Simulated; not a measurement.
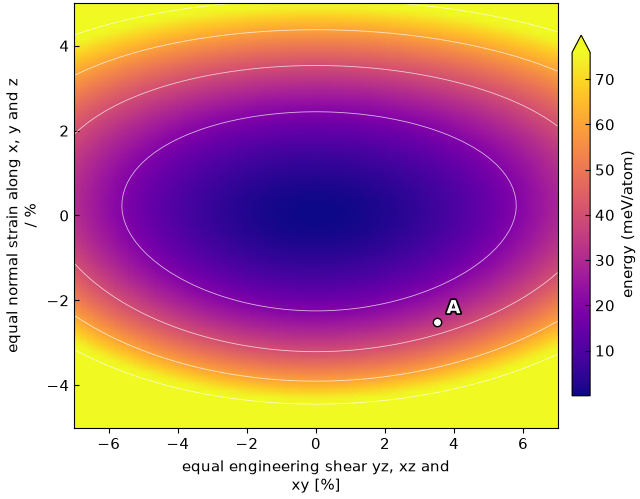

MgSe (P6_3mc, No. 186; 4 atoms in the cell). The energy is mapped over two homogeneous strains (x along [1 0 0], y along [1 2 0], z along [0 0 1] of the conventional cell). Coordinates scanned: (1) equal engineering shear yz, xz and xy; (2) equal normal strain along x, y and z. Nothing is relaxed (fractional coordinates fixed). Grid: 5 × 5 points. Points are written as (first, second). Energies are in meV/atom, from the lowest grid point. Computed with DFT LDA, scalar-relativistic, plane waves, PAW. Settings: cutoff 520 eV, k-mesh 6×6×4 in the order of the run's cell vectors, gaussian smearing 0.05 eV, no spin polarisation.

The picture shows a smooth colour map with a few white contour lines, one colour for all values above the top of the scale, the point A. Between grid points the surface is interpolated.

> Which way does the force act at A, and how strong is it?

A, at (3.5 %, −2.5 %), is not a stationary point. The computed force is 5.1 meV/atom for each 1 % towards smaller values of the first coordinate and 21 meV/atom for each 1 % towards larger values of the second coordinate.

Run time: the run behind this (4 atoms in its input) took 7.6 min (wall time) on one thread of Intel Xeon Platinum 8259CL (Skylake/Cascade Lake). Launch command: `dft run input.yaml --threads 1 --pin off --max-ram 2048MiB --backend cpu --events-out ev --progress --plain --runs-dir out`. The host was shared with other jobs. The program was a development build.
